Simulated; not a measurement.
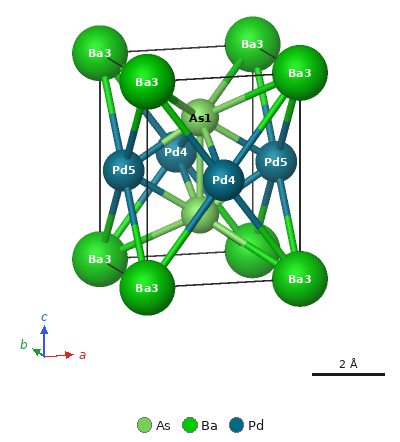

**Figure 1.** The input geometry of run 1 (ball-and-stick view of the cell of the calculation, seen slightly off an axis; atoms are numbered from 1 in the order of the input).

**What a change does: single-point calculation on BaPd2As2**

System: BaPd2As2 (P4/mmm, 5 atoms in the cell).
Method of run 1: DFT PBE, spin-orbit coupling, plane waves, PAW.

The structure derives from a Materials Project entry. Text and figures count atoms from 1; the logs count them from 0 in places.

The input, run 1:
```yaml
crystal:
  lattice:
    - [4.4588887372, 0.0, 0.0]
    - [0.0, 4.4588887372, 0.0]
    - [0.0, 0.0, 5.8513779356]
  atoms:
    - { symbol: As, position: [0.5, 0.5, 0.7355208285] }
    - { symbol: As, position: [0.5, 0.5, 0.2644791715] }
    - { symbol: Ba, position: [0.0, 0.0, 0.0] }
    - { symbol: Pd, position: [0.5, 0.0, 0.5] }
    - { symbol: Pd, position: [0.0, 0.5, 0.5] }
basis:
  ecutwfc: 420
  ecutrho_ratio: 4
kpoints:
  mp_grid: { grid: [4, 4, 4] }
hamiltonian:
  xc: pbe
scf:
  occupations: { method: gaussian, width: 0.05 }
output:
  forces: true
  stress: true
  eigenvalues: true
  populations: true
  topological_invariants: true
magnetization:
  noncollinear: true
  spin_orbit: true
```

Command:
```bash
dft run input.yaml --threads 8 --pin off --max-ram 15360MiB --backend cpu --events-out ev --progress --plain --runs-dir out
```

Hardware: 8 threads of AMD EPYC (Zen 3), 32 GiB of memory available, shared host.

Output, shortened to warnings, some set-up lines, iterations and results (run 1):
```
Basis set: ecut = 420 eV, 2323 PW (Γ), exchange–correlation on 60×60×80 points (8 copies of the dense FFT grid, shifted against one another)
Symmetry: 16 space group operations + 16 with time reversal
k-points: 18 of 64
Initial density: superposition of atomic densities (chi_scale 0.1, normalization cell, long waves kept (reshape's long-wave potential 0.01 eV rms))
[...]
SCF iter   1: F=—  HF=-29641.065594 eV  |F-HF|=—  |Δ(HF+E_count)|=         —  Δρ=3.09e-1  dr2=2.79e2  dr2_m=0.00e0 (ungated)  ethr=3.10e-3  |M|=0.00e0 ∫|m|=0.00e0 μB  …
SCF iter   2: F=—  HF=-29621.460965 eV  |F-HF|=—  |Δ(HF+E_count)|=    1.96e1  Δρ=5.88e-2  dr2=4.67e0  dr2_m=0.00e0 (ungated)  ethr=3.10e-3  |M|=0.00e0 ∫|m|=0.00e0 μB  …
SCF iter   3: F=—  HF=-29620.949806 eV  |F-HF|=—  |Δ(HF+E_count)|=   5.11e-1  Δρ=3.60e-2  dr2=2.85e0  dr2_m=0.00e0 (ungated)  ethr=3.10e-3  |M|=0.00e0 ∫|m|=0.00e0 μB  …
SCF iter   4: F=—  HF=-29620.385453 eV  |F-HF|=—  |Δ(HF+E_count)|=   5.64e-1  Δρ=1.21e-2  dr2=6.59e-1  dr2_m=0.00e0 (ungated)  ethr=3.10e-3  |M|=0.00e0 ∫|m|=0.00e0 μB  …
SCF iter   5: F=—  HF=-29620.285008 eV  |F-HF|=—  |Δ(HF+E_count)|=   1.00e-1  Δρ=5.08e-3  dr2=9.69e-2  dr2_m=0.00e0 (ungated)  ethr=8.67e-4  |M|=0.00e0 ∫|m|=0.00e0 μB  …
SCF iter   6: F=—  HF=-29620.264375 eV  |F-HF|=—  |Δ(HF+E_count)|=   2.06e-2  Δρ=1.95e-3  dr2=5.54e-3  dr2_m=0.00e0 (ungated)  ethr=1.27e-4  |M|=0.00e0 ∫|m|=0.00e0 μB  …
SCF iter   7: F=—  HF=-29620.264094 eV  |F-HF|=—  |Δ(HF+E_count)|=   2.81e-4  Δρ=8.67e-4  dr2=2.29e-3  dr2_m=0.00e0 (ungated)  ethr=7.29e-6  |M|=0.00e0 ∫|m|=0.00e0 μB  …
SCF iter   8: F=—  HF=-29620.263784 eV  |F-HF|=—  |Δ(HF+E_count)|=   3.09e-4  Δρ=2.53e-4  dr2=1.74e-4  dr2_m=0.00e0 (ungated)  ethr=3.01e-6  |M|=0.00e0 ∫|m|=0.00e0 μB  …
SCF iter   9: F=—  HF=-29620.263751 eV  |F-HF|=—  |Δ(HF+E_count)|=   3.38e-5  Δρ=9.42e-5  dr2=2.55e-5  dr2_m=0.00e0 (ungated)  ethr=2.29e-7  |M|=0.00e0 ∫|m|=0.00e0 μB  …
SCF iter  10: F=—  HF=-29620.263688 eV  |F-HF|=—  |Δ(HF+E_count)|=   6.26e-5  Δρ=1.71e-5  dr2=3.43e-7  dr2_m=0.00e0 (ungated)  ethr=3.35e-8  |M|=0.00e0 ∫|m|=0.00e0 μB  …
SCF iter  11: F=-29620.263688 eV  HF=-29620.263688 eV  |F-HF|=5.44e-9  |Δ(HF+E_count)|=   9.93e-8  Δρ=4.36e-6  dr2=2.39e-8  dr2_m=0.00e0 (ungated)  ethr=1.32e-10  |M|=0.00e0 …
SCF 1 converged in 11 iterations: F = -29620.263688 eV  dr2 = 2.39e-8
NSCF: frozen V_eff on 6 k-points
SCF converged after 11 iterations
Magnetization: |M| = 0.0000 μB,  M = (+0.0000, +0.0000, +0.0000) μB
Absolute magnetization: 0.0000 μB (∫|m|)
  site 0: m = (+0.0000, +0.0000, +0.0000) μB, |m| = 0.0000 μB  (R = 1.08 Å)
  site 1: m = (+0.0000, +0.0000, +0.0000) μB, |m| = 0.0000 μB  (R = 1.08 Å)
  site 2: m = (+0.0000, +0.0000, +0.0000) μB, |m| = 0.0000 μB  (R = 1.45 Å)
  site 3: m = (+0.0000, +0.0000, +0.0000) μB, |m| = 0.0000 μB  (R = 1.08 Å)
  site 4: m = (+0.0000, +0.0000, +0.0000) μB, |m| = 0.0000 μB  (R = 1.08 Å)
Free energy (F): -29620.263688 eV
Harris-Foulkes:  -29620.263688 eV  (|F-HF|=5.44e-9)
Internal energy: -29620.252263 eV  (E = F + TS)
E sigma→0 (E₀):  -29620.257976 eV
Entropy (-TS):   -0.011425 eV (-2.285 meV/atom)
Fermi energy:    11.926098 eV
--- Per-component energies (eV) ---
  E_band       = -982.948719
  E_kinetic    = 1402.444996
  E_local      = -10115.443631  (includes V_loc(G=0)·N_el)
  E_nonlocal   = -849.614531
  E_hartree    = 4765.738649
  E_xc         = -663.745547
  E_vxc        = -717.184540  (∫ρ·V_xc dr)
  E_paw        = -16407.311411  (= ΣΔE_a)
  E_vpaw       = -234.627373  (= ΣTr[D̂ρ^β])
  E_aug_tail   = 0.000410  (compensation charges beyond the density's cutoff)
  E_ewald      = -7752.321198
  E_smearing   = -0.011425  (= −TS)
  E_closure    = -0.000000  (closes the sum)
  Σ components = -29620.263688   (vs F -29620.263688, Δ=0.00e0)
--- Forces (eV/Å), atoms counted from 1 ---
  atom   1  As     0.00000000     0.00000000    -0.49360841
  atom   2  As     0.00000000     0.00000000     0.49360841
  atom   3  Ba     0.00000000     0.00000000     0.00000000
  atom   4  Pd    -0.00000000    -0.00000000     0.00000000
  atom   5  Pd     0.00000000    -0.00000000     0.00000000
  max |Σ_I F_I| component: 9.47e-30 eV/Å
--- Stress (GPa, compression-positive) ---
       -2.440240       0.000000       0.000000
        0.000000      -2.440240       0.000000
        0.000000       0.000000      -3.237951
  P = ⅓ Tr σ = -2.7061 GPa (-27.061 kbar)
--- Löwdin populations: 5 sites ---
  site symbol       q [e]
     0     As     15.9416
     1     As     15.9416
     2     Ba      8.5194
     3     Pd     17.3934
     4     Pd     17.3934
  spilling = 0.010665 (of n_electrons = 76.000000)
--- Topological invariants of the lowest 76 bands, as many as the electrons (of this functional, at the state reached) ---
  no Z2 indices: the filled and the empty bands are not found separated everywhere
  by the parities at the time-reversal-invariant momenta: Z2 = 1;(000), z4 = 3, if the filled and the empty bands are apart between them
[...]
```

The input of run 2 differs as follows (lines with − go, lines with + come):
```diff
-    - [4.4588887372, 0.0, 0.0]
-    - [0.0, 4.4588887372, 0.0]
-    - [0.0, 0.0, 5.8513779356]
+    - [4.3869585987, 0.0, 0.0]
+    - [0.0, 4.3869585987, 0.0]
+    - [0.0, 0.0, 5.7569843658]
```

Predict how the results change.

With the same functional and potentials, run 2 lies 7.4 meV per atom lower. The pressure goes from −2.71 to 0.76 GPa. The largest force goes from 0.494 to 0.076 eV/Å. The volume per atom goes from 23.27 to 22.16 Å³. The cell is scaled evenly with the atoms at fixed fractional positions, so −ΔP/Δ ln V estimates the bulk modulus midway between the two volumes: about 71 GPa. The number of SCF iterations is the same. The plane waves at Γ go from 2323 to 2163. On the same kind of shared host run 2 took about 1.4 times as long.

Output, shortened to warnings, some set-up lines, iterations and results (run 2):
```
Basis set: ecut = 420 eV, 2163 PW (Γ), exchange–correlation on 60×60×80 points (8 copies of the dense FFT grid, shifted against one another)
Symmetry: 16 space group operations + 16 with time reversal
k-points: 18 of 64
Initial density: superposition of atomic densities (chi_scale 0.1, normalization cell, long waves kept (reshape's long-wave potential 0.01 eV rms))
[...]
SCF iter   1: F=—  HF=-29641.062691 eV  |F-HF|=—  |Δ(HF+E_count)|=         —  Δρ=3.07e-1  dr2=2.59e2  dr2_m=0.00e0 (ungated)  ethr=3.10e-3  |M|=0.00e0 ∫|m|=0.00e0 μB  …
SCF iter   2: F=—  HF=-29621.561692 eV  |F-HF|=—  |Δ(HF+E_count)|=    1.95e1  Δρ=5.37e-2  dr2=5.09e0  dr2_m=0.00e0 (ungated)  ethr=3.10e-3  |M|=0.00e0 ∫|m|=0.00e0 μB  …
SCF iter   3: F=—  HF=-29621.066863 eV  |F-HF|=—  |Δ(HF+E_count)|=   4.95e-1  Δρ=3.65e-2  dr2=3.26e0  dr2_m=0.00e0 (ungated)  ethr=3.10e-3  |M|=0.00e0 ∫|m|=0.00e0 μB  …
SCF iter   4: F=—  HF=-29620.375473 eV  |F-HF|=—  |Δ(HF+E_count)|=   6.91e-1  Δρ=8.33e-3  dr2=3.27e-1  dr2_m=0.00e0 (ungated)  ethr=3.10e-3  |M|=0.00e0 ∫|m|=0.00e0 μB  …
SCF iter   5: F=—  HF=-29620.314373 eV  |F-HF|=—  |Δ(HF+E_count)|=   6.11e-2  Δρ=4.57e-3  dr2=5.93e-2  dr2_m=0.00e0 (ungated)  ethr=4.30e-4  |M|=0.00e0 ∫|m|=0.00e0 μB  …
SCF iter   6: F=—  HF=-29620.301196 eV  |F-HF|=—  |Δ(HF+E_count)|=   1.32e-2  Δρ=1.62e-3  dr2=3.43e-3  dr2_m=0.00e0 (ungated)  ethr=7.80e-5  |M|=0.00e0 ∫|m|=0.00e0 μB  …
SCF iter   7: F=—  HF=-29620.301052 eV  |F-HF|=—  |Δ(HF+E_count)|=   1.45e-4  Δρ=5.04e-4  dr2=6.99e-4  dr2_m=0.00e0 (ungated)  ethr=4.51e-6  |M|=0.00e0 ∫|m|=0.00e0 μB  …
SCF iter   8: F=—  HF=-29620.300952 eV  |F-HF|=—  |Δ(HF+E_count)|=   9.97e-5  Δρ=1.26e-4  dr2=2.76e-5  dr2_m=0.00e0 (ungated)  ethr=9.20e-7  |M|=0.00e0 ∫|m|=0.00e0 μB  …
SCF iter   9: F=—  HF=-29620.300900 eV  |F-HF|=—  |Δ(HF+E_count)|=   5.19e-5  Δρ=3.69e-5  dr2=2.70e-6  dr2_m=0.00e0 (ungated)  ethr=3.64e-8  |M|=0.00e0 ∫|m|=0.00e0 μB  …
SCF iter  10: F=—  HF=-29620.300900 eV  |F-HF|=—  |Δ(HF+E_count)|=   2.52e-7  Δρ=1.14e-5  dr2=1.84e-7  dr2_m=0.00e0 (ungated)  ethr=3.56e-9  |M|=0.00e0 ∫|m|=0.00e0 μB  …
SCF iter  11: F=-29620.300900 eV  HF=-29620.300900 eV  |F-HF|=3.87e-9  |Δ(HF+E_count)|=   3.86e-8  Δρ=3.46e-6  dr2=2.12e-8  dr2_m=0.00e0 (ungated)  ethr=1.32e-10  |M|=0.00e0 …
SCF 1 converged in 11 iterations: F = -29620.300900 eV  dr2 = 2.12e-8
NSCF: frozen V_eff on 6 k-points
SCF converged after 11 iterations
Magnetization: |M| = 0.0000 μB,  M = (+0.0000, +0.0000, +0.0000) μB
Absolute magnetization: 0.0000 μB (∫|m|)
  site 0: m = (+0.0000, +0.0000, +0.0000) μB, |m| = 0.0000 μB  (R = 1.06 Å)
  site 1: m = (+0.0000, +0.0000, +0.0000) μB, |m| = 0.0000 μB  (R = 1.06 Å)
  site 2: m = (+0.0000, +0.0000, +0.0000) μB, |m| = 0.0000 μB  (R = 1.43 Å)
  site 3: m = (+0.0000, +0.0000, +0.0000) μB, |m| = 0.0000 μB  (R = 1.06 Å)
  site 4: m = (+0.0000, +0.0000, +0.0000) μB, |m| = 0.0000 μB  (R = 1.06 Å)
Free energy (F): -29620.300900 eV
Harris-Foulkes:  -29620.300900 eV  (|F-HF|=3.87e-9)
Internal energy: -29620.291816 eV  (E = F + TS)
E sigma→0 (E₀):  -29620.296358 eV
Entropy (-TS):   -0.009085 eV (-1.817 meV/atom)
Fermi energy:    12.723989 eV
--- Per-component energies (eV) ---
  E_band       = -930.631809
  E_kinetic    = 1406.148308
  E_local      = -9916.081455  (includes V_loc(G=0)·N_el)
  E_nonlocal   = -849.576458
  E_hartree    = 4691.696135
  E_xc         = -665.546445
  E_vxc        = -719.670795  (∫ρ·V_xc dr)
  E_paw        = -16407.501313  (= ΣΔE_a)
  E_vpaw       = -234.835924  (= ΣTr[D̂ρ^β])
  E_aug_tail   = 0.000434  (compensation charges beyond the density's cutoff)
  E_ewald      = -7879.431022
  E_smearing   = -0.009085  (= −TS)
  E_closure    = -0.000000  (closes the sum)
  Σ components = -29620.300900   (vs F -29620.300900, Δ=0.00e0)
--- Forces (eV/Å), atoms counted from 1 ---
  atom   1  As     0.00000000     0.00000000    -0.07590563
  atom   2  As     0.00000000     0.00000000     0.07590563
  atom   3  Ba     0.00000000    -0.00000000     0.00000000
  atom   4  Pd     0.00000000     0.00000000     0.00000000
  atom   5  Pd     0.00000000    -0.00000000     0.00000000
  max |Σ_I F_I| component: 1.39e-17 eV/Å
--- Stress (GPa, compression-positive) ---
        1.146419       0.000000       0.000000
        0.000000       1.146419       0.000000
        0.000000       0.000000      -0.018512
  P = ⅓ Tr σ = 0.7581 GPa (7.581 kbar)
--- Löwdin populations: 5 sites ---
  site symbol       q [e]
     0     As     15.9323
     1     As     15.9323
     2     Ba      8.5299
     3     Pd     17.3896
     4     Pd     17.3896
  spilling = 0.010871 (of n_electrons = 76.000000)
--- Topological invariants of the lowest 76 bands, as many as the electrons (of this functional, at the state reached) ---
  no Z2 indices: the filled and the empty bands are not found separated everywhere
  by the parities at the time-reversal-invariant momenta: Z2 = 1;(000), z4 = 3, if the filled and the empty bands are apart between them
[...]
```

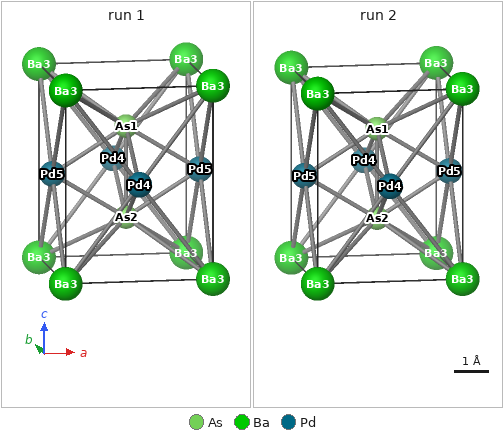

**Figure 2.** The two input geometries at one scale (ball-and-stick view of the cell of the calculation, seen slightly off an axis). No atom moves by more than 0.005 Å relative to the cell. Cell: a = b 4.459 → 4.387 Å (−1.6 %), c 5.851 → 5.757 Å (−1.6 %). Volume −4.8 %. Among the contacts that change: Ba3–Pd4 3.678 → 3.619 Å, As1–Ba3 3.512 → 3.456 Å, As1–As2 2.756 → 2.712 Å, As1–Pd4 2.621 → 2.579 Å.

The two runs side by side:

| quantity | run 1 | run 2 |
| --- | --- | --- |
| outcome | converged | converged |
| free energy per atom (eV) | −5924.0527 | −5924.0602 |
| energy per atom, smearing taken to zero (eV) | −5924.0516 | −5924.0593 |
| gap on the mesh (eV) | 0.00 | 0.00 |
| net moment of the cell (μB) | 0.00 | 0.00 |
| absolute moment of the cell (μB) | 0.00 | 0.00 |
| pressure (GPa) | −2.71 | 0.76 |
| volume per atom (Å³) | 23.27 | 22.16 |
| largest force (eV/Å) | 0.494 | 0.076 |
| SCF iterations | 11 | 11 |
| irreducible k-points | 18 | 18 |
| plane waves at Γ | 2323 | 2163 |
| wall time (shared host) | 3.5 min | 5 min |
